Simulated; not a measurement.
## Electronic structure of LiW₁₆S₃₂ (cell with a defect) in real space

Input file:

```
crystal:
  lattice:
    - [0.0, 7.3617871071, -7.4744493696]
    - [6.375494652, -3.6808935536, -7.4744493696]
    - [-6.375494652, -3.6808935536, -7.4744493696]
  atoms:
    - { symbol: W, position: [0.9993225509, 0.2493225509, 0.7493225509] }
    - { symbol: W, position: [0.2493225509, 0.9993225509, 0.7493225509] }
    - { symbol: W, position: [0.4993225509, 0.7493225509, 0.7493225509] }
    - { symbol: W, position: [0.9993225509, 0.4993225509, 0.4993225509] }
    - { symbol: W, position: [0.7493225509, 0.4993225509, 0.7493225509] }
    - { symbol: W, position: [0.2493225509, 0.2493225509, 0.4993225509] }
    - { symbol: W, position: [0.4993225509, 0.9993225509, 0.4993225509] }
    - { symbol: W, position: [0.9993225509, 0.7493225509, 0.2493225509] }
    - { symbol: W, position: [0.7493225509, 0.7493225509, 0.4993225509] }
    - { symbol: W, position: [0.2493225509, 0.4993225509, 0.2493225509] }
    - { symbol: W, position: [0.4993225509, 0.2493225509, 0.2493225509] }
    - { symbol: W, position: [0.9993225509, 0.9993225509, 0.9993225509] }
    - { symbol: W, position: [0.7493225509, 0.9993225509, 0.2493225509] }
    - { symbol: W, position: [0.2493225509, 0.7493225509, 0.9993225509] }
    - { symbol: W, position: [0.4993225509, 0.4993225509, 0.9993225509] }
    - { symbol: W, position: [0.7493225509, 0.2493225509, 0.9993225509] }
    - { symbol: S, position: [0.5959257297, 0.8459257297, 0.3459257297] }
    - { symbol: S, position: [0.8459257297, 0.5959257297, 0.3459257297] }
    - { symbol: S, position: [0.0959257297, 0.3459257297, 0.3459257297], spin: 0.143 }
    - { symbol: S, position: [0.5959257297, 0.0959257297, 0.0959257297] }
    - { symbol: S, position: [0.3459257297, 0.0959257297, 0.3459257297], spin: 0.143 }
    - { symbol: S, position: [0.8459257297, 0.8459257297, 0.0959257297] }
    - { symbol: S, position: [0.0959257297, 0.5959257297, 0.0959257297] }
    - { symbol: S, position: [0.5959257297, 0.3459257297, 0.8459257297] }
    - { symbol: S, position: [0.3459257297, 0.3459257297, 0.0959257297], spin: 0.143 }
    - { symbol: S, position: [0.8459257297, 0.0959257297, 0.8459257297] }
    - { symbol: S, position: [0.0959257297, 0.8459257297, 0.8459257297] }
    - { symbol: S, position: [0.5959257297, 0.5959257297, 0.5959257297] }
    - { symbol: S, position: [0.3459257297, 0.5959257297, 0.8459257297] }
    - { symbol: S, position: [0.8459257297, 0.3459257297, 0.5959257297] }
    - { symbol: S, position: [0.0959257297, 0.0959257297, 0.5959257297] }
    - { symbol: S, position: [0.3459257297, 0.8459257297, 0.5959257297] }
    - { symbol: S, position: [0.7360517194, 0.9860517194, 0.4860517194] }
    - { symbol: S, position: [0.9860517194, 0.7360517194, 0.4860517194] }
    - { symbol: S, position: [0.2360517194, 0.4860517194, 0.4860517194] }
    - { symbol: S, position: [0.7360517194, 0.2360517194, 0.2360517194] }
    - { symbol: S, position: [0.4860517194, 0.2360517194, 0.4860517194] }
    - { symbol: S, position: [0.9860517194, 0.9860517194, 0.2360517194], spin: 0.143 }
    - { symbol: S, position: [0.2360517194, 0.7360517194, 0.2360517194] }
    - { symbol: S, position: [0.7360517194, 0.4860517194, 0.9860517194] }
    - { symbol: S, position: [0.4860517194, 0.4860517194, 0.2360517194] }
    - { symbol: S, position: [0.9860517194, 0.2360517194, 0.9860517194], spin: 0.143 }
    - { symbol: S, position: [0.2360517194, 0.9860517194, 0.9860517194], spin: 0.143 }
    - { symbol: S, position: [0.7360517194, 0.7360517194, 0.7360517194] }
    - { symbol: S, position: [0.4860517194, 0.7360517194, 0.9860517194] }
    - { symbol: S, position: [0.9860517194, 0.4860517194, 0.7360517194] }
    - { symbol: S, position: [0.2360517194, 0.2360517194, 0.7360517194] }
    - { symbol: S, position: [0.4860517194, 0.9860517194, 0.7360517194] }
    - { symbol: Li, position: [0.1640625, 0.1640625, 0.171875], spin: 0.143 }
  host:
    lattice:
      - [1.593873663, 0.9202233884, 7.4744493696]
      - [-1.593873663, 0.9202233884, 7.4744493696]
      - [0.0, -1.8404467768, 7.4744493696]
    atoms:
      - { symbol: W, position: [0.0006774491, 0.0006774491, 0.0006774491] }
      - { symbol: S, position: [0.4040742703, 0.4040742703, 0.4040742703] }
      - { symbol: S, position: [0.2639482806, 0.2639482806, 0.2639482806] }
basis:
  ecutwfc: 420
  xc_grid: 2
kpoints:
  mp_grid: { grid: [2, 2, 2], shift: [0.5, 0.5, 0.5] }
hamiltonian:
  xc: pbe
scf:
  occupations: { method: gaussian, width: 0.01 }
output:
  forces: true
  stress: false
  eigenvalues: true
  populations: true
  charged_corrections:
    defect_position: [0.1640625, 0.1640625, 0.171875]
    epsilon: [[11.5894, 0.0, 0.0], [0.0, 11.5894, 0.0], [0.0, 0.0, 3.2073]]
  write_density: true
  write_potential: true
  elf: true
  volumetric_format: npy
magnetization:
  spin_polarized: true
relax:
  adjacent_minimum: "off"
  f_tol: 0.025
  max_steps: 45
```

Launched as:

```sh
dft run input.yaml --threads 4 --pin off --max-ram 10240MiB --backend cpu --events-out ev --progress --plain --runs-dir out
```

The fields are those of the run's last geometry, not of the input's.

Spin-polarised.

Computed with an electronic-structure code, DFT PBE, scalar-relativistic, plane waves, PAW.

Core electrons are frozen (PAW), and the valence fields are smoothed inside the atomic spheres.

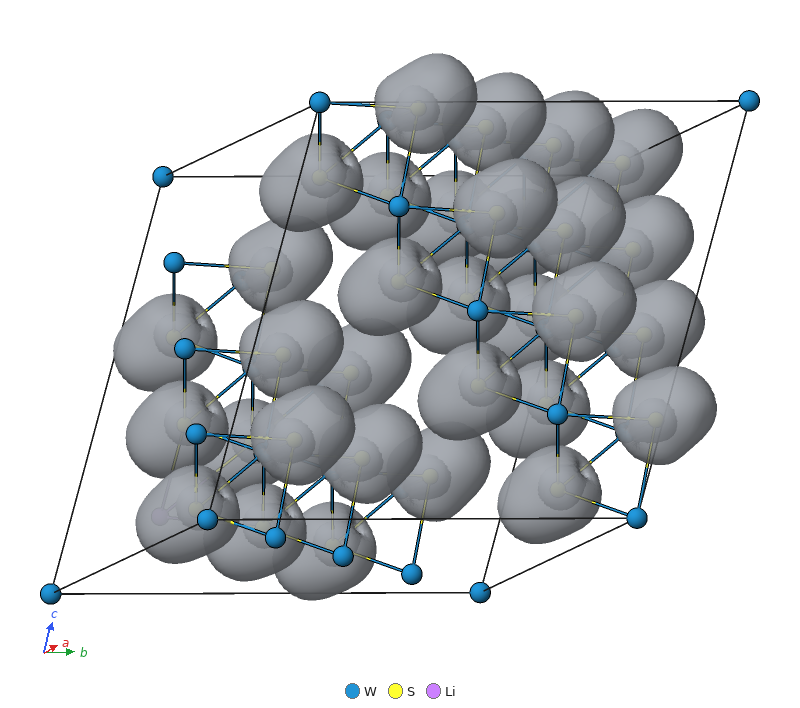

Figure 1. Isosurface of the electron localisation function at 0.7 (grey), seen at an oblique angle. Only the valence region is drawn (cores and ρ < 0.01 e/Å³ removed). Sticks mark near contacts.

### Identify the bonds, lone pairs and shells in this picture.

The surface consists of 32 regions wrapped around S (the valence shell of each), counted in one cell of 49 atoms. Regions shared between cells count once.


W–S (2.42 Å): the ELF peaks at about 0.85 in the valence shell of S, 0.8 Å from its nucleus, and is about 0.50 at the midpoint. Li–S (2.67 Å): the ELF peaks at about 0.90 in the valence shell of S, 0.8 Å from its nucleus, and is about 0.75 at the midpoint.

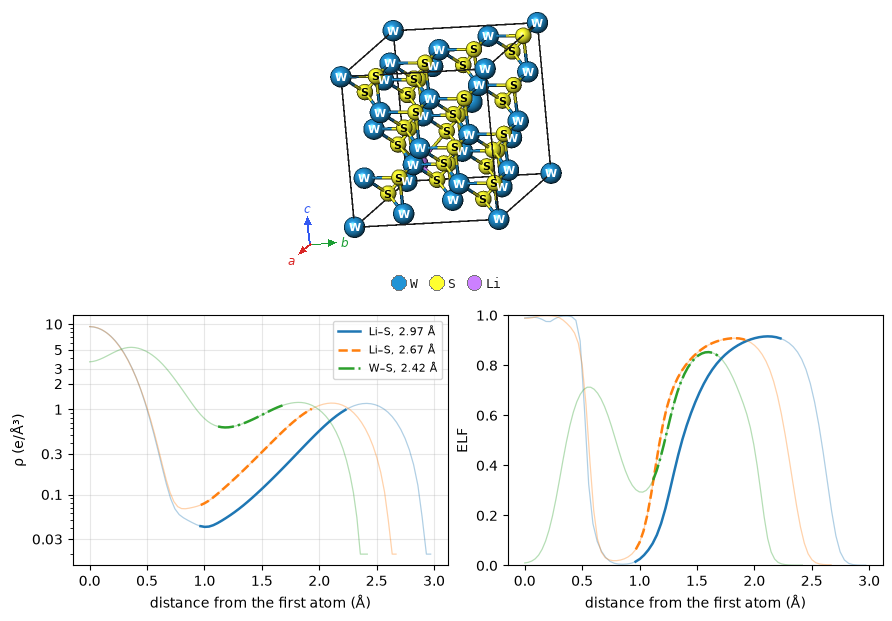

Figure 2. Valence charge density (pseudo) and electron localisation function along straight lines between neighbouring atoms. Thin, pale parts lie inside the atomic spheres. The structure is drawn too.

### Compare the contacts.

Li–S (2.97 Å): ρ at the midpoint is about 0.11 e/Å³, with its minimum of 0.04 e/Å³ about 1.0 Å from Li; the ELF peaks at about 0.90 in the valence shell of S, 0.9 Å from its nucleus, and is about 0.65 at the midpoint.
Li–S (2.67 Å): the density is about 0.19 e/Å³ at the midpoint; the ELF peaks at about 0.90 in the valence shell of S, 0.8 Å from its nucleus, and is about 0.75 at the midpoint.
W–S (2.42 Å): the density is about 0.62 e/Å³ at the midpoint; the ELF peaks at about 0.85 in the valence shell of S, 0.8 Å from its nucleus, and is about 0.50 at the midpoint.

### Does the calculation give a band gap?

It has no gap at the Fermi level at this level of theory.
